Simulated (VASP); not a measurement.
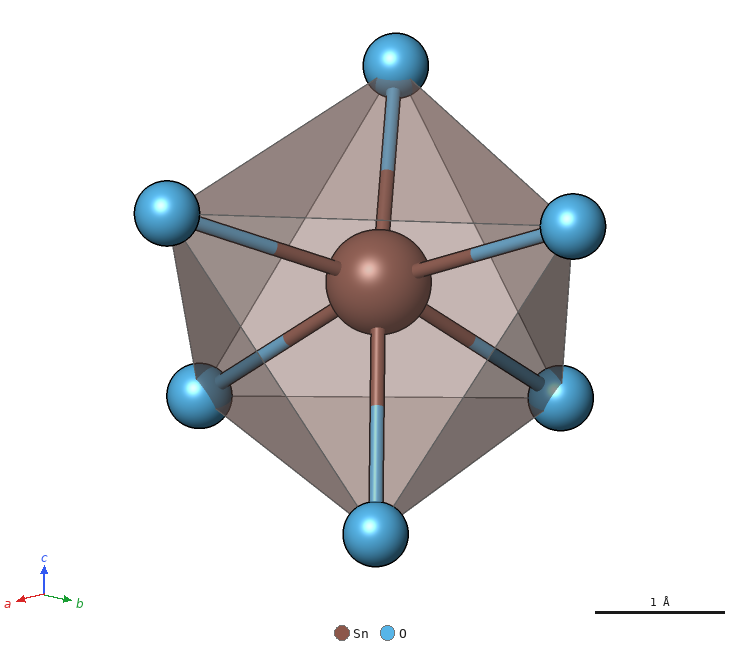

Coordination of Sn in ZnSnO3 (R3c). Continuous shape measures are computed against ideal polyhedra (0 is ideal; above about 3 the distortion is strong). Origin: a cell listed in the Materials Project, as set up for an electronic-structure calculation.

Q: What geometry does the central atom have?

A: SnO6: a slightly distorted octahedron (coordination number 6, S = 0.45; next best trigonal prism, S = 15.7).

Q: Does the central atom sit at the centroid of its ligands?

A: No, it is displaced by 0.20 Å; the site symmetry is 3.

Q: How long are the bonds?

A: 3 × Sn–O 2.07 Å and 3 × Sn–O 2.13 Å. The next neighbour, not counted, lies at 3.10 Å.

Timing: the PBE single point behind this (10 atoms in its input) took 4.6 min on one MPI rank of Intel Xeon Platinum 8259CL (Skylake/Cascade Lake). The host was shared, so the time is rough.
